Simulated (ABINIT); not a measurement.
Run report: BaZrO$_{3}$, effective mass calculation (part 3 of 3)

BaZrO$_{3}$ (Pm-3m, 5 atoms in the cell); Kohn-Sham DFT of a periodic cell, LDA, PseudoDojo NC SR LDA v0.4.1 standard, no spin polarisation (ABINIT 10.8.3); cutoff 952.4 eV, 4×4×4 k-mesh, fixed occupations. The structure derives from an entry of the Crystallography Open Database.

Geometry of the input (Å; fractional positions):
```
4.1913  0.0000  0.0000
0.0000  4.1913  0.0000
0.0000  0.0000  4.1913
Ba 0.0000  0.0000  0.0000
Zr 0.5000  0.5000  0.5000
O  0.5000  0.5000  0.0000
O  0.5000  0.0000  0.5000
O  0.0000  0.5000  0.5000
```

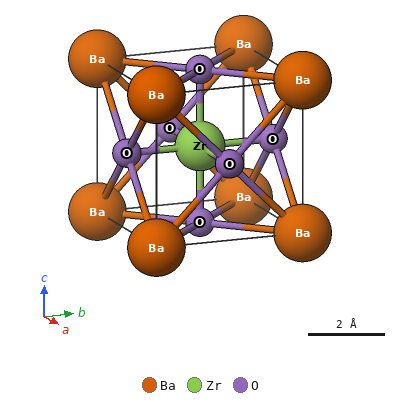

*The structure as given in the input (ball-and-stick view of the cell of the calculation, seen slightly off an axis). An atom can appear more than once, as a periodic image.*

What the program printed, continued
```
     iter   2DEtotal(Ha)        deltaE(Ha) residm    vres2
-ETOT  1  -32.822106731600     -3.282E+01 2.097E-02 0.000E+00
 ETOT  2  -32.830864015407     -8.757E-03 1.760E-03 0.000E+00
 ETOT  3  -32.830878568538     -1.455E-05 4.494E-06 0.000E+00
 ETOT  4  -32.830878618249     -4.971E-08 1.077E-06 0.000E+00
 ETOT  5  -32.830878618656     -4.070E-10 3.739E-09 0.000E+00
 ETOT  6  -32.830878618660     -3.773E-12 8.158E-10 0.000E+00
 ETOT  7  -32.830878618660     -3.553E-14 3.049E-12 0.000E+00
 ETOT  8  -32.830878618660     -1.421E-14 6.324E-13 0.000E+00
 ETOT  9  -32.830878618660      7.105E-15 2.471E-15 0.000E+00
 ETOT 10  -32.830878618660      0.000E+00 4.952E-16 0.000E+00
 ETOT 11  -32.830878618660      7.105E-15 2.029E-18 0.000E+00
 ETOT 12  -32.830878618660     -7.105E-15 4.297E-19 0.000E+00
 ETOT 13  -32.830878618660      7.105E-15 9.651E-21 0.000E+00

 At SCF step   13   max residual=  9.65E-21 < tolwfr=  1.00E-20 =>converged.
================================================================================

 ----iterations are completed or convergence reached----

 Mean square residual over all n,k,spin=   47.562E-22; max=  96.509E-22
 dfpt_looppert : ek2=    5.0343824581E+01
          f-sum rule ratio=    1.2840807215E+00
 Expectation of eigenvalue derivatives (hartree) for nkpt=   2  k points:
  (in case of degenerate eigenvalues, averaged derivative)
 kpt#   1, nband= 28, wtk=  0.50000, kpt=  0.5000  0.5000  0.5000 (reduced coord)
   0.00000    0.00000    0.00000    0.00000    0.00000    0.00000    0.00000    0.00000
   0.00000    0.00000    0.00000   -0.00000   -0.00000    0.00000    0.00000    0.00000
   0.00000    0.00000    0.00000    0.00000   -0.00000   -0.00000   -0.00000   -0.00000
  -0.00000   -0.00000    0.00000    0.00000
 prteigrs : prtvol=0 or 1, do not print more k-points.

 2DEtotal=   -0.3283087862E+02 Ha. Also 2DEtotal=   -0.893373718887E+03 eV
    (  non-var. 2DEtotal :   -3.2830878618E+01 Ha)

--------------------------------------------------------------------------------
 Perturbation wavevector (in red.coord.)   0.000000  0.000000  0.000000
 Perturbation : derivative vs k along direction   2
 The set of symmetries contains only one element for this perturbation.
 symkpt : not enough symmetry to change the number of k points.

--------------------------------------------------------------------------------

--------------------------------------------------------------------------------

 Initialisation of the first-order wave-functions :
  ireadwf=   0

--- !BeginCycle
iteration_state: {dtset: 3, }
solver: {iscf: -3, nstep: 200, nline: 4, wfoptalg: 0, }
tolerances: {tolwfr: 1.00E-20, }
...

     iter   2DEtotal(Ha)        deltaE(Ha) residm    vres2
-ETOT  1  -32.822175097705     -3.282E+01 2.097E-02 0.000E+00
 ETOT  2  -32.830941739742     -8.767E-03 1.760E-03 0.000E+00
 ETOT  3  -32.830956295962     -1.456E-05 4.494E-06 0.000E+00
 ETOT  4  -32.830956346237     -5.028E-08 1.077E-06 0.000E+00
 ETOT  5  -32.830956346645     -4.083E-10 3.739E-09 0.000E+00
 ETOT  6  -32.830956346649     -3.674E-12 8.158E-10 0.000E+00
 ETOT  7  -32.830956346649     -1.066E-13 3.049E-12 0.000E+00
 ETOT  8  -32.830956346649     -2.132E-14 6.324E-13 0.000E+00
 ETOT  9  -32.830956346649     -2.842E-14 2.471E-15 0.000E+00
 ETOT 10  -32.830956346649      7.105E-15 4.953E-16 0.000E+00
 ETOT 11  -32.830956346649     -7.105E-15 2.064E-18 0.000E+00
 ETOT 12  -32.830956346649      1.421E-14 4.611E-19 0.000E+00
 ETOT 13  -32.830956346649      0.000E+00 9.620E-21 0.000E+00

 At SCF step   13   max residual=  9.62E-21 < tolwfr=  1.00E-20 =>converged.
================================================================================

 ----iterations are completed or convergence reached----

 Mean square residual over all n,k,spin=   46.228E-22; max=  96.203E-22
 dfpt_looppert : ek2=    5.0343824581E+01
          f-sum rule ratio=    1.2840843029E+00
 Expectation of eigenvalue derivatives (hartree) for nkpt=   2  k points:
  (in case of degenerate eigenvalues, averaged derivative)
 kpt#   1, nband= 28, wtk=  0.50000, kpt=  0.5000  0.5000  0.5000 (reduced coord)
   0.00000    0.00000    0.00000    0.00000    0.00000   -0.00000   -0.00000   -0.00000
   0.00000    0.00000    0.00000    0.00000    0.00000    0.00000    0.00000    0.00000
   0.00000    0.00000    0.00000    0.00000   -0.00000   -0.00000   -0.00000    0.00000
   0.00000    0.00000   -0.00000   -0.00000
 prteigrs : prtvol=0 or 1, do not print more k-points.

 2DEtotal=   -0.3283095635E+02 Ha. Also 2DEtotal=   -0.893375833974E+03 eV
    (  non-var. 2DEtotal :   -3.2830956347E+01 Ha)

--------------------------------------------------------------------------------
 Perturbation wavevector (in red.coord.)   0.000000  0.000000  0.000000
 Perturbation : derivative vs k along direction   3
 The set of symmetries contains only one element for this perturbation.
 symkpt : not enough symmetry to change the number of k points.

--------------------------------------------------------------------------------

--------------------------------------------------------------------------------

 Initialisation of the first-order wave-functions :
  ireadwf=   0

--- !BeginCycle
iteration_state: {dtset: 3, }
solver: {iscf: -3, nstep: 200, nline: 4, wfoptalg: 0, }
tolerances: {tolwfr: 1.00E-20, }
...

     iter   2DEtotal(Ha)        deltaE(Ha) residm    vres2
-ETOT  1  -32.822187242783     -3.282E+01 2.097E-02 0.000E+00
 ETOT  2  -32.830944473217     -8.757E-03 1.760E-03 0.000E+00
 ETOT  3  -32.830959024649     -1.455E-05 4.494E-06 0.000E+00
 ETOT  4  -32.830959075047     -5.040E-08 1.077E-06 0.000E+00
 ETOT  5  -32.830959075456     -4.090E-10 3.739E-09 0.000E+00
 ETOT  6  -32.830959075460     -3.794E-12 8.158E-10 0.000E+00
 ETOT  7  -32.830959075460      2.132E-14 3.049E-12 0.000E+00
 ETOT  8  -32.830959075460     -4.263E-14 6.324E-13 0.000E+00
 ETOT  9  -32.830959075460      2.132E-14 2.471E-15 0.000E+00
 ETOT 10  -32.830959075460      1.421E-14 4.955E-16 0.000E+00
 ETOT 11  -32.830959075460     -7.105E-15 2.120E-18 0.000E+00
 ETOT 12  -32.830959075460      0.000E+00 4.957E-19 0.000E+00
 ETOT 13  -32.830959075460      0.000E+00 9.651E-21 0.000E+00

 At SCF step   13   max residual=  9.65E-21 < tolwfr=  1.00E-20 =>converged.
================================================================================

 ----iterations are completed or convergence reached----

 Mean square residual over all n,k,spin=   47.356E-22; max=  96.509E-22
 dfpt_looppert : ek2=    5.0343824581E+01
          f-sum rule ratio=    1.2840843650E+00
 Expectation of eigenvalue derivatives (hartree) for nkpt=   2  k points:
  (in case of degenerate eigenvalues, averaged derivative)
 kpt#   1, nband= 28, wtk=  0.50000, kpt=  0.5000  0.5000  0.5000 (reduced coord)
   0.00000   -0.00000   -0.00000   -0.00000    0.00000   -0.00000   -0.00000   -0.00000
  -0.00000   -0.00000   -0.00000   -0.00000   -0.00000    0.00000   -0.00000   -0.00000
  -0.00000    0.00000    0.00000    0.00000   -0.00000   -0.00000   -0.00000    0.00000
   0.00000    0.00000    0.00000    0.00000
 prteigrs : prtvol=0 or 1, do not print more k-points.

 2DEtotal=   -0.3283095908E+02 Ha. Also 2DEtotal=   -0.893375908228E+03 eV
    (  non-var. 2DEtotal :   -3.2830959075E+01 Ha)

 CALCULATION OF EFFECTIVE MASSES
 NOTE : Additional infos (eff. mass eigenvalues, eigenvectors and, if degenerate, average mass) are available in stdout.

 COMMENTS:
 - At k-point ( 0.500, 0.500, 0.500), bands    18 through    20
   are DEGENERATE (effective mass tensor is therefore not defined).
   See Section IIIB Eqs. (67)-(70) and Appendix E of PRB 93 205147 (2016).
 - Angular average effective mass for Frohlich model is to be averaged over degenerate bands. See later.
 - Associated theta integrals calculated with ntheta=    100 points.

 K-point ( 0.500, 0.500, 0.500) | band =    18
 Transport equivalent effective mass tensor:
             -0.8685291179              0.0000000001              0.0000000004
              0.0000000001             -0.8685116320              0.0000000002
              0.0000000004              0.0000000002             -0.8686199828
 Transport equivalent effective mass tensor eigenvalues:
             -0.8686199828             -0.8685291179             -0.8685116320
 Angular average effective mass 1/(<1/m>)=  -0.8477958784
 Angular average effective mass for Frohlich model (<m**0.5>)**2=  -0.8486362240
 Effective masses along directions: (cart. coord. / red. coord. -> eff. mass)
    1:   1.000000  0.000000  0.000000 /   1.000000  0.000000  0.000000 ->  -0.8198401791
    2:   0.000000  1.000000  0.000000 /   0.000000  1.000000  0.000000 ->  -0.8198401792
    3:   0.000000  0.000000  1.000000 /   0.000000  0.000000  1.000000 ->  -0.8198401793
    4:   0.707107  0.707107  0.000000 /   0.707107  0.707107  0.000000 ->  -0.8198401792
    5:   0.577350  0.577350  0.577350 /   0.577350  0.577350  0.577350 ->  -0.9592319802

 K-point ( 0.500, 0.500, 0.500) | band =    19
 Transport equivalent effective mass tensor:
             -1.0040910458              0.0000000024              0.0000000026
              0.0000000024             -1.0041085820             -0.0000000000
              0.0000000026             -0.0000000000             -1.0039825718
 Transport equivalent effective mass tensor eigenvalues:
             -1.0041085820             -1.0040910458             -1.0039825718
 Angular average effective mass 1/(<1/m>)=  -0.9429922045
 Angular average effective mass for Frohlich model (<m**0.5>)**2=  -0.9462656749
 Effective masses along directions: (cart. coord. / red. coord. -> eff. mass)
    1:   1.000000  0.000000  0.000000 /   1.000000  0.000000  0.000000 ->  -0.8198401791
    2:   0.000000  1.000000  0.000000 /   0.000000  1.000000  0.000000 ->  -0.8198401793
    3:   0.000000  0.000000  1.000000 /   0.000000  0.000000  1.000000 ->  -0.8198401794
    4:   0.707107  0.707107  0.000000 /   0.707107  0.707107  0.000000 ->  -1.0483542222
    5:   0.577350  0.577350  0.577350 /   0.577350  0.577350  0.577350 ->  -0.9592319864

 K-point ( 0.500, 0.500, 0.500) | band =    20
 Transport equivalent effective mass tensor:
            -17.1798686726              0.0000000027              0.0000000116
              0.0000000027            -17.1798687521              0.0000000076
              0.0000000116              0.0000000076            -17.1798687851
 Transport equivalent effective mass tensor eigenvalues:
            -17.1798687877            -17.1798687507            -17.1798686713
 Angular average effective mass 1/(<1/m>)=  -3.6030971807
 Angular average effective mass for Frohlich model (<m**0.5>)**2=  -4.0786701009
 Effective masses along directions: (cart. coord. / red. coord. -> eff. mass)
    1:   1.000000  0.000000  0.000000 /   1.000000  0.000000  0.000000 -> -12.8168144801
    2:   0.000000  1.000000  0.000000 /   0.000000  1.000000  0.000000 -> -12.8168146305
    3:   0.000000  0.000000  1.000000 /   0.000000  0.000000  1.000000 -> -12.8168146934
    4:   0.707107  0.707107  0.000000 /   0.707107  0.707107  0.000000 ->  -2.9078527183
    5:   0.577350  0.577350  0.577350 /   0.577350  0.577350  0.577350 ->  -2.3120264891

 Angular average effective mass for Frohlich model, averaged over degenerate bands.
 Value of     (<<m**0.5>>)**2 =     1.701762E+00
 Absolute Value of <<m**0.5>> =     1.304516E+00

 COMMENTS:
 - At k-point ( 0.000, 0.000, 0.000), bands    21 through    23
   are DEGENERATE (effective mass tensor is therefore not defined).
   See Section IIIB Eqs. (67)-(70) and Appendix E of PRB 93 205147 (2016).
 - Angular average effective mass for Frohlich model is to be averaged over degenerate bands. See later.
 - Associated theta integrals calculated with ntheta=    100 points.

 K-point ( 0.000, 0.000, 0.000) | band =    21
 Transport equivalent effective mass tensor:
              3.2299548287             -0.0000000001              0.0000000008
             -0.0000000001              3.2299578466              0.0000000002
              0.0000000008              0.0000000002              3.2299594203
 Transport equivalent effective mass tensor eigenvalues:
              3.2299594203              3.2299578466              3.2299548287
 Angular average effective mass 1/(<1/m>)=   0.8819410402
 Angular average effective mass for Frohlich model (<m**0.5>)**2=   0.9814252224
 Effective masses along directions: (cart. coord. / red. coord. -> eff. mass)
    1:   1.000000  0.000000  0.000000 /   1.000000  0.000000  0.000000 ->   2.4187646787
    2:   0.000000  1.000000  0.000000 /   0.000000  1.000000  0.000000 ->   2.4187646791
    3:   0.000000  0.000000  1.000000 /   0.000000  0.000000  1.000000 ->   2.4187646797
    4:   0.707107  0.707107  0.000000 /   0.707107  0.707107  0.000000 ->   0.6660528087
    5:   0.577350  0.577350  0.577350 /   0.577350  0.577350  0.577350 ->   0.5364715123

 K-point ( 0.000, 0.000, 0.000) | band =    22
 Transport equivalent effective mass tensor:
              0.5435346494              0.0000000000             -0.0000000000
              0.0000000000              0.5435531254              0.0000000000
             -0.0000000000              0.0000000000              0.5434161748
 Transport equivalent effective mass tensor eigenvalues:
              0.5435531254              0.5435346494              0.5434161748
 Angular average effective mass 1/(<1/m>)=   0.4188643846
 Angular average effective mass for Frohlich model (<m**0.5>)**2=   0.4238992333
 Effective masses along directions: (cart. coord. / red. coord. -> eff. mass)
    1:   1.000000  0.000000  0.000000 /   1.000000  0.000000  0.000000 ->   0.3383364897
    2:   0.000000  1.000000  0.000000 /   0.000000  1.000000  0.000000 ->   0.3383364900
    3:   0.000000  0.000000  1.000000 /   0.000000  0.000000  1.000000 ->   0.3383364895
    4:   0.707107  0.707107  0.000000 /   0.707107  0.707107  0.000000 ->   0.5354209952
    5:   0.577350  0.577350  0.577350 /   0.577350  0.577350  0.577350 ->   0.4483624142

 K-point ( 0.000, 0.000, 0.000) | band =    23
 Transport equivalent effective mass tensor:
              0.3851611452             -0.0000000001              0.0000000003
             -0.0000000001              0.3851471287              0.0000000001
              0.0000000003              0.0000000001              0.3852605321
 Transport equivalent effective mass tensor eigenvalues:
              0.3852605321              0.3851611452              0.3851471287
 Angular average effective mass 1/(<1/m>)=   0.3567047623
 Angular average effective mass for Frohlich model (<m**0.5>)**2=   0.3577104000
 Effective masses along directions: (cart. coord. / red. coord. -> eff. mass)
    1:   1.000000  0.000000  0.000000 /   1.000000  0.000000  0.000000 ->   0.3383364891
    2:   0.000000  1.000000  0.000000 /   0.000000  1.000000  0.000000 ->   0.3383364891
    3:   0.000000  0.000000  1.000000 /   0.000000  0.000000  1.000000 ->   0.3383364891
    4:   0.707107  0.707107  0.000000 /   0.707107  0.707107  0.000000 ->   0.3383364892
    5:   0.577350  0.577350  0.577350 /   0.577350  0.577350  0.577350 ->   0.4483624127

 Angular average effective mass for Frohlich model, averaged over degenerate bands.
 Value of     (<<m**0.5>>)**2 =     5.574282E-01
 Absolute Value of <<m**0.5>> =     7.466112E-01

 END OF EFFECTIVE MASSES SECTION

================================================================================

 ---- first-order wavefunction calculations are completed ----

 Total localisation tensor (bohr^2) in cartesian coordinates
  WARNING : still subject to testing - especially symmetries.
      direction              matrix element
   alpha     beta       real part   imaginary part
     1        1       1.3907370587    0.0000000000
     1        2       0.0000000000    0.0000000000
     1        3       0.0000000000    0.0000000000
     2        1       0.0000000000    0.0000000000
     2        2       1.3907442032    0.0000000000
     2        3       0.0000000000    0.0000000000
     3        1       0.0000000000    0.0000000000
     3        2       0.0000000000    0.0000000000
     3        3       1.3907444170    0.0000000000

 respfn : d/dk was computed, but no 2DTE, so no DDB output.

== END DATASET(S) ==============================================================
================================================================================

 -outvars: echo values of variables after computation  --------
            acell      7.9204846952E+00  7.9204846952E+00  7.9204846952E+00 Bohr
           etotal1    -1.2876054273E+02
           etotal3    -3.2830959075E+01
            fcart1    -0.0000000000E+00 -0.0000000000E+00 -0.0000000000E+00
                      -0.0000000000E+00 -0.0000000000E+00 -0.0000000000E+00
                      -0.0000000000E+00 -0.0000000000E+00 -0.0000000000E+00
                      -0.0000000000E+00 -0.0000000000E+00 -0.0000000000E+00
                      -0.0000000000E+00 -0.0000000000E+00 -0.0000000000E+00
           strten1     2.0466886336E-04  2.0466886336E-04  2.0466886336E-04
                       0.0000000000E+00  0.0000000000E+00  0.0000000000E+00
           xangst      0.0000000000E+00  0.0000000000E+00  0.0000000000E+00
                       2.0956699986E+00  2.0956699986E+00  2.0956699986E+00
                       2.0956699986E+00  2.0956699986E+00  0.0000000000E+00
                       2.0956699986E+00  0.0000000000E+00  2.0956699986E+00
                       0.0000000000E+00  2.0956699986E+00  2.0956699986E+00
             xred      0.0000000000E+00  0.0000000000E+00  0.0000000000E+00
                       5.0000000000E-01  5.0000000000E-01  5.0000000000E-01
                       5.0000000000E-01  5.0000000000E-01  0.0000000000E+00
                       5.0000000000E-01  0.0000000000E+00  5.0000000000E-01
                       0.0000000000E+00  5.0000000000E-01  5.0000000000E-01
 Calculation completed.
```

Time and hardware: the ABINIT run behind this (5 atoms in its input) took 87 s of wall time on one thread of Arm Neoverse V1. Launch command: `abinit run.abi > log 2>&1`. The host was shared, so the time is rough.
